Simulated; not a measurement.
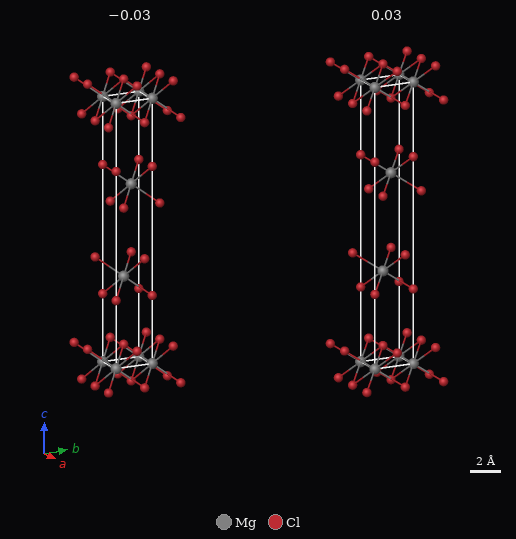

Solid MgCl₂ (set up in R-3m), under equal strain along all axes (cell held, atoms relaxed), with energies (extrapolated to zero smearing) counted from the relaxed crystal, which is the row at zero. The picture shows the first and the last member. The picture is a ball-and-stick view of the cell of the calculation, seen slightly off an axis.

Computed with an electronic-structure code: DFT PBEsol, scalar-relativistic, plane waves, PAW. (plane-wave cutoff 420 eV; k-point mesh 9 × 9 × 2; occupations gaussian; smearing width 0.02 eV; no spin polarisation; atoms relaxed in a fixed cell; force threshold 0.008 eV/Å)

```tsv
strain	energy (meV/atom)	a (Å)	c (Å)	band gap (eV)
−0.03	12.21	3.512	18.360	5.81
−0.02	?	?	?	?
−0.01	1.28	3.585	18.738	5.73
0.0	0.00	3.621	18.928	5.63
0.01	1.18	3.657	19.117	5.53
0.02	4.62	3.693	19.306	5.43
0.03	10.13	3.729	19.495	5.33
```

Question: One row is withheld. What does the calculation give there?

Answer: A parabola through three neighbouring rows (−0.03, −0.01, 0.0) gives, with Lagrange weights, (0.3333)(12.21) + (1.0000)(1.28) + (−0.3333)(0.00) = 5.35 meV/atom. The calculation gives 5.25 meV/atom (a = 3.548 Å, c = 18.549 Å). The estimate is 0.10 meV/atom too high. For the gap a parabola through the rows −0.03, −0.01, 0.0 gives 5.79 eV, and the calculation 5.77 eV (semilocal gaps, lower than measured ones as a rule). From the first member to the last: Cl–Mg 2.469 → 2.530 Å.

The whole series:

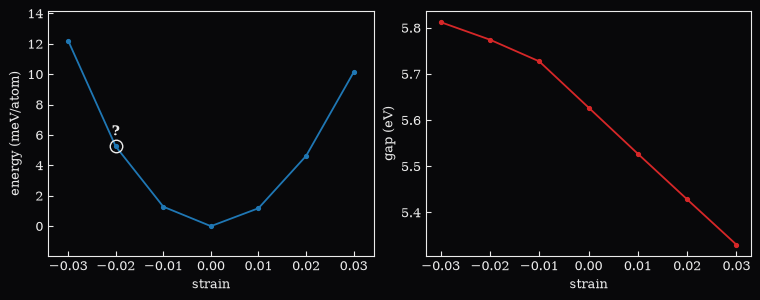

Wall times with 9 atoms in the input, where recorded: PBEsol single point, 12 s; PBEsol relaxation (6 runs), 28 to 37 s each. They ran on one thread (processor not recorded). The times give a sense of scale, and aren't a controlled comparison. The program was a development build.
